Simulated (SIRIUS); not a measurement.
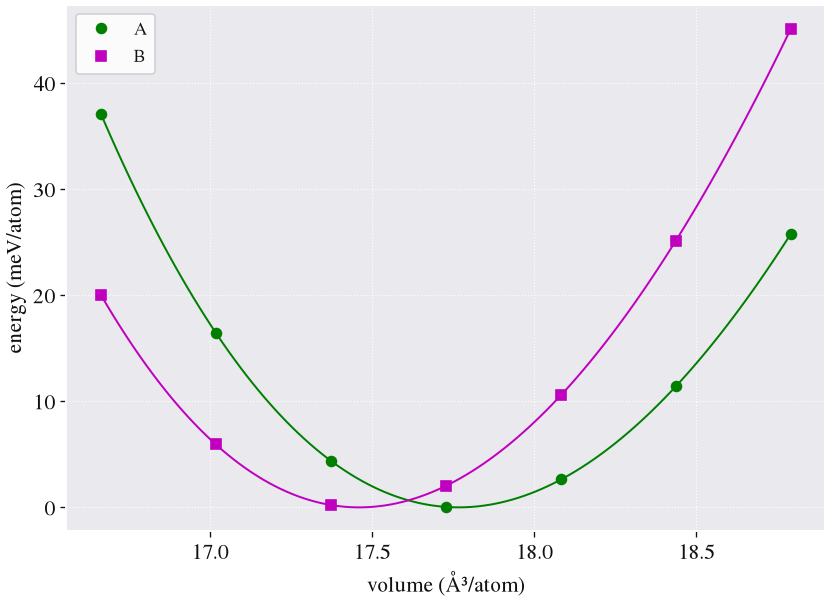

Plotted: energy against volume, with one curve for each functional, for MoS₂ (space group R3m). The labels are replaced by letters. In alphabetical order the cases are: LDA; PBEsol.

How it was computed, with SIRIUS 7.12.0: all-electron LAPW DFT, no spin polarisation; energies at scaled volumes of the given cell, shape and fractions fixed, counted from the fit's minimum, third-order Birch-Murnaghan fit. All runs: no spin polarisation.

- k mesh: 10×10×10
- occupations: Fermi–Dirac
- smearing width: 0.05 eV
- potentials: all electron FP LAPW

> Which letter stands for which functional?

A: PBEsol; B: LDA.

Limits of the calculation: the atomic fractions, and in a volume scan the shape, are frozen while scaling, which makes layered, chain and framework solids too stiff.

Of two timed runs behind this (inputs of 3 atoms), the shorter needed 19 min of wall time and the longer 35 min, on one thread of Arm Neoverse V1 or Intel Xeon 6975P-C (Granite Rapids). The hosts were shared with other jobs, which can slow a run.
